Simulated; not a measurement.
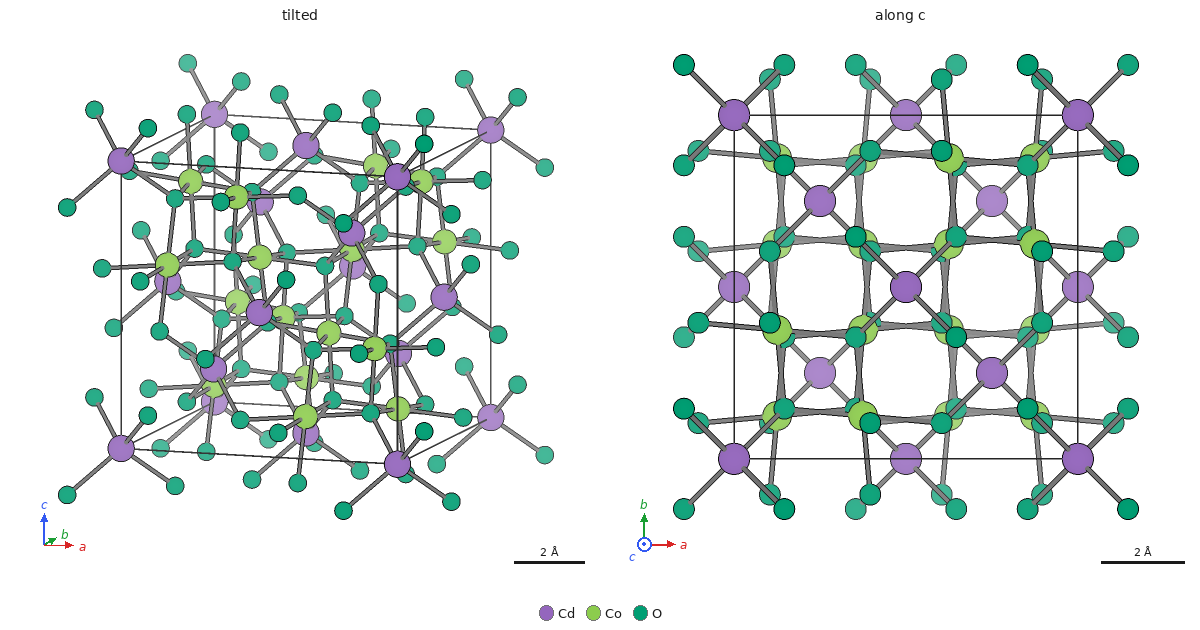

Structure drawing (ball-and-stick), viewed slightly off an axis and along the c axis. The frame is the conventional unit cell; atoms at its boundary are shown with their periodic copies. Some atoms of the next cells are drawn as well.

Bond cut-offs: Cd–O up to 2.66 Å, Co–O up to 2.43 Å (cut-off distances).

The composition is CdCo2O4.

To which structure type does it belong?

Spinel.

What are the neighbours of O?

Three Co and one Cd in a distorted tetrahedral arrangement (about 1.9 Å to Co, 2.1 Å to Cd).

Does the bonding give isolated units, chains, sheets or a framework?

The bonds build a three-dimensional framework.

Starting structure: a structure listed in the Materials Project. Earlier steps of the study may have refined or changed the cell and positions. It went into a calculation with the program.

Run time: the HSE06 single point behind this (14 atoms in its input) took 1.8 min of wall time on one NVIDIA H100 GPU, with 2 threads of AMD EPYC 7R13 (Zen 3). The host was shared, and the program was a development build.
